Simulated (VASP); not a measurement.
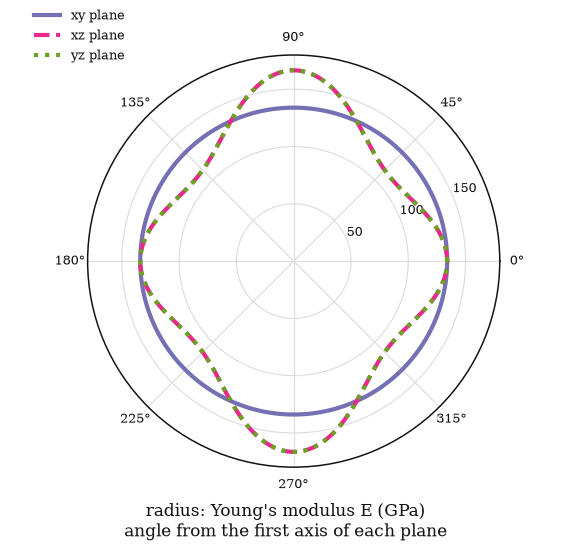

The figure shows the Young's modulus as a function of direction in the xy, xz and yz planes.

How it was computed, with VASP 6.6.1: plane-wave DFT, no spin polarisation; elastic constants in Voigt order on the axes of the given cell. Level: PBE.

Question: For which of these solids was it computed?
A. GaP, P6_3mc (No. 186), 20.9 Å³/atom
B. GaSb, F-43m (No. 216), 30.1 Å³/atom
C. WC, P-6m2 (No. 187), 10.6 Å³/atom

Answer: A, GaP: E along x, y, z: 134, 134, 167 GPa. The others give: WC, E along x, y, z: 582, 582, 878 GPa; GaSb, E along x, y, z: 51.7, 51.7, 51.7 GPa.

Time and hardware: 3 timed runs behind this (PBE elastic-constant; inputs of 2 to 4 atoms) took 6.7 to 13 min of wall time each, on one MPI rank of various AMD EPYC and Intel Xeon processors. The hosts were shared with other jobs.
